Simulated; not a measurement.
## Single-point calculation, with input and output: ZrO2

The run: single-point calculation of ZrO2 (P4₂/nmc, 6 atoms in the cell). Method and program: DFT, LDA, plane waves, PAW, no spin polarisation.

The structure derives from an entry of the Crystallography Open Database. Figures and captions count atoms from 1; the log counts them from 0 in places.

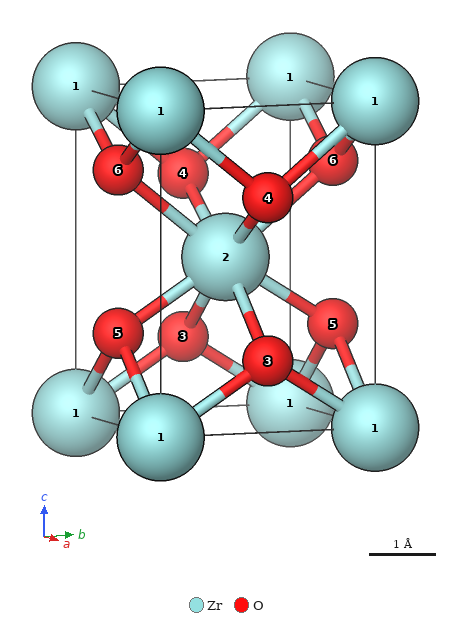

Figure 1. The structure as given in the input (ball-and-stick view of the cell of the calculation, seen slightly off an axis; atoms are numbered from 1 in the order of the input).

## Input file
```yaml
crystal:
  lattice:
    - [3.5114185825, 0.0, 0.0]
    - [0.0, 3.5114185825, 0.0]
    - [0.0, 0.0, 5.0044964813]
  atoms:
    - { symbol: Zr, position: [0.0, 0.0, 0.0] }
    - { symbol: Zr, position: [0.5, 0.5, 0.5] }
    - { symbol: O, position: [0.0, 0.5, 0.2189251034] }
    - { symbol: O, position: [0.0, 0.5, 0.7189251034] }
    - { symbol: O, position: [0.5, 0.0, 0.2810748966] }
    - { symbol: O, position: [0.5, 0.0, 0.7810748966] }
basis:
  ecutwfc: 420
kpoints:
  mp_grid: { grid: [2, 2, 2] }
hamiltonian:
  xc: lda
scf:
  occupations: { method: fixed }
  mixing: { preconditioner: none }
output:
  forces: true
  eigenvalues: true
  stress: true
```

Machine: 1 thread of AMD EPYC (Zen 3), 32 GiB of memory available, shared host.

Launch command:
```bash
dft run input.yaml --threads 1 --pin off --max-ram 3072MiB --backend cpu --events-out ev --progress --plain --runs-dir out
```

## Log
```
Engine: dft, x86_64-unknown-linux-gnu
Pseudopotentials: kind: paw
Pseudopotential: Zr, paw, valence charge 12, recommended cutoff 420 eV (normal), Zr.paw
Pseudopotential: O, paw, valence charge 6, recommended cutoff 420 eV (normal), O.paw
Functional definition: SPW92
  exchange = slater_x
  correlation = pw_c
Crystal: 6 atoms, lattice volume = 61.706 Å³
Basis set: ecut = 420 eV, 1213 PW (Γ)
Bands: 30, of which v1, the nominal top of the filled ones, is band 24 counted from 1 (23 counted from 0)
Symmetry: 16 space group operations
Space group: P42/nmc (ITA 137), of the structure as read, at distance tolerance 4.0e-5 Å
k-points: 6 of 8
Non-local potential: Zr, projectors of the file, l = 0: 3, l = 1: 2, l = 2: 2, l = 3: 2
Non-local potential: O, projectors of the file, l = 0: 2, l = 1: 2, l = 2: 1
PAW form: soft (Blöchl's): semilocal exchange-correlation on the pseudo side does not see the compensation charge
PAW frozen core: Zr, regenerated for the run's functional, and the local potential with it (the file was generated under x = pbe(κ = 0.804, μ = 0.2195149727645171), c = pbe(β = 0.06672455060314922))
PAW frozen core: O, regenerated for the run's functional, and the local potential with it (the file was generated under x = pbe(κ = 0.804, μ = 0.2195149727645171), c = pbe(β = 0.06672455060314922))
PAW one-centre angular grid: Zr, 590 points (default); XC on 64 Gauss nodes
PAW one-centre angular grid: O, 110 points (default); XC on 64 Gauss nodes
Initial density: superposition of atomic densities (neutral atoms: chi_scale 0, normalization atom), corrected by the library's trained network
Initial wavefunctions: pseudopotential atomic-orbital guess
Functional: x = slater, c = lda
SCF iter   1: F=—  HF=-10386.666382 eV  |F-HF|=—  |Δ(HF+E_count)|=         —  Δρ=1.26e-2  dr2=7.08e-2  ethr=1.77e-3  ⟨swp⟩=4.0  Hψ=667  notcnv=0  defer=19
SCF iter   2: F=—  HF=-10386.654098 eV  |F-HF|=—  |Δ(HF+E_count)|=   1.23e-2  Δρ=7.36e-3  dr2=2.38e-2  ethr=1.48e-4  ⟨swp⟩=2.0  Hψ=333  notcnv=0  defer=22
SCF iter   3: F=—  HF=-10386.647272 eV  |F-HF|=—  |Δ(HF+E_count)|=   6.83e-3  Δρ=2.40e-3  dr2=1.40e-3  ethr=4.97e-5  ⟨swp⟩=2.0  Hψ=276  notcnv=0  defer=12
automatic band count: iteration 3 solves 28 bands in place of 30: the levels show a gap, and the empty bands left out lie too high to hold charge; the band table lists the bands solved (type scf.n_extra_bands for more)
SCF iter   4: F=—  HF=-10386.646908 eV  |F-HF|=—  |Δ(HF+E_count)|=   3.64e-4  Δρ=4.49e-4  dr2=3.65e-5  ethr=2.92e-6  ⟨swp⟩=2.5  Hψ=270  notcnv=0  defer=12
SCF iter   5: F=—  HF=-10386.646897 eV  |F-HF|=—  |Δ(HF+E_count)|=   1.06e-5  Δρ=2.63e-5  dr2=1.11e-7  ethr=7.60e-8  ⟨swp⟩=2.3  Hψ=300  notcnv=0
SCF iter   6: F=-10386.646897 eV  HF=-10386.646897 eV  |F-HF|=2.20e-9  |Δ(HF+E_count)|=   2.05e-8  Δρ=3.36e-6  dr2=3.91e-9  ethr=2.08e-10  ⟨swp⟩=5.2  Hψ=663  notcnv=0
SCF 1 converged in 6 iterations: F = -10386.646897 eV  dr2 = 3.91e-9
  greatest PAW one-centre occupation: 0.997 electrons in one spin orbital (limit 2), on the Zr atom at site 1 (counted from 0), in its partial waves of l = 0
SCF converged after 6 iterations
Free energy (F): -10386.646897 eV
Harris-Foulkes:  -10386.646897 eV  (|F-HF|=2.20e-9)
Internal energy: -10386.646897 eV  (E = F + TS)
E sigma→0 (E₀):  -10386.646897 eV
Fermi energy:    12.541782 eV
--- Per-component energies (eV) ---
  E_band       = -82.831395
  E_kinetic    = 1385.418132
  E_local      = -2195.679883  (includes V_loc(G=0)·N_el)
  E_nonlocal   = 359.001759
  E_hartree    = 723.074106
  E_xc         = -619.518687
  E_vxc        = -765.299639  (∫ρ·V_xc dr)
  E_paw        = -6285.898876  (= ΣΔE_a)
  E_vpaw       = -312.430311  (= ΣTr[D̂ρ^β])
  E_aug_tail   = 0.010145  (compensation charges beyond the density's cutoff)
  E_ewald      = -3754.182083
  E_core_change = 1.128488  (= ΣΔE_core)
  E_smearing   = -0.000000  (= −TS)
  E_closure    = -0.000000  (closes the sum)
  Σ components = -10386.646897   (vs F -10386.646897, Δ=0.00e0)
--- Forces (eV/Å), atoms counted from 1 ---
  atom   1  Zr     0.00000000     0.00000000     0.00000000
  atom   2  Zr     0.00000000     0.00000000     0.00000000
  atom   3  O      0.00000000    -0.00000000    -0.16658973
  atom   4  O     -0.00000000     0.00000000    -0.16658973
  atom   5  O      0.00000000     0.00000000     0.16658973
  atom   6  O     -0.00000000     0.00000000     0.16658973
  max |Σ_I F_I| component: 2.78e-17 eV/Å
--- Stress (GPa, compression-positive) ---
       12.285836       0.000000       0.000000
        0.000000      12.285836       0.000000
        0.000000       0.000000      14.580399
  P = ⅓ Tr σ = 13.0507 GPa (130.507 kbar)
--- Band table (eV; the first three rows and the last of 6) ---
  k-point 0: bands = ["-34.6735", "-34.5837", "-13.5812", "-12.8153", "-12.8153", "-12.6004", "-12.5815", "-12.5815", "-5.3337", "-3.9012", "-2.7828", "-2.5364", "6.6216", "7.1984", "7.2731", "7.2731", "9.7089", "9.7089", "11.1761", "11.1761", "12.3015", "12.3015", "12.3064", "12.3226", "16.3481", "16.8806", "17.0018", "17.8907"]
  k-point 1: bands = ["-34.6288", "-34.6288", "-13.1393", "-13.1393", "-12.7041", "-12.7041", "-12.6952", "-12.6952", "-4.1077", "-4.1077", "-3.2886", "-3.2886", "8.0741", "8.0741", "8.1377", "8.1377", "8.8730", "8.8730", "9.5548", "9.5548", "12.1324", "12.1324", "12.3994", "12.3994", "17.0344", "17.0344", "17.5109", "17.5109"]
  k-point 2: bands = ["-34.6044", "-34.6044", "-13.2981", "-13.2981", "-12.9768", "-12.9768", "-12.6736", "-12.6736", "-3.7360", "-3.7360", "-3.2001", "-3.2001", "7.7555", "7.7555", "8.9723", "8.9723", "9.5591", "9.5591", "10.0787", "10.0787", "10.8370", "10.8370", "12.3158", "12.3158", "16.8439", "16.8439", "17.9371", "17.9371"]
  k-point 5: bands = ["-34.5801", "-34.5801", "-13.2579", "-13.2579", "-13.2579", "-13.2579", "-12.8325", "-12.8325", "-3.2166", "-3.2166", "-3.2166", "-3.2166", "7.7517", "7.7517", "7.9930", "7.9930", "10.4092", "10.4092", "10.4092", "10.4092", "11.1807", "11.1807", "12.5418", "12.5418", "17.7447", "17.7447", "17.8509", "17.8509"]
```

## Summary

```json
{"quantity": "outcome", "value": "converged"}
{"quantity": "space group (tolerance 0.01 Å)", "value": "P4₂/nmc (137)"}
{"quantity": "electrons treated", "value": "48"}
{"quantity": "free energy", "value": "−10386.6469 eV"}
{"quantity": "Fermi energy", "value": "12.542 eV"}
{"quantity": "gap on the k-point mesh", "value": "3.81 eV"}
{"quantity": "pressure", "value": "13.05 GPa"}
{"quantity": "largest force (length of the vector)", "value": "0.167 eV/Å"}
{"quantity": "wall time", "value": "1 s"}
{"quantity": "peak memory", "value": "0.33 GiB"}
```

## Notes

Settings chosen away from the usual ones: scf.mixing.preconditioner set to none; kpoints.mp_grid.grid set to [2, 2, 2] (from [6, 6, 6]). These settings are looser than, or depart from, a standard set-up, so the numbers are not reference values for this system.
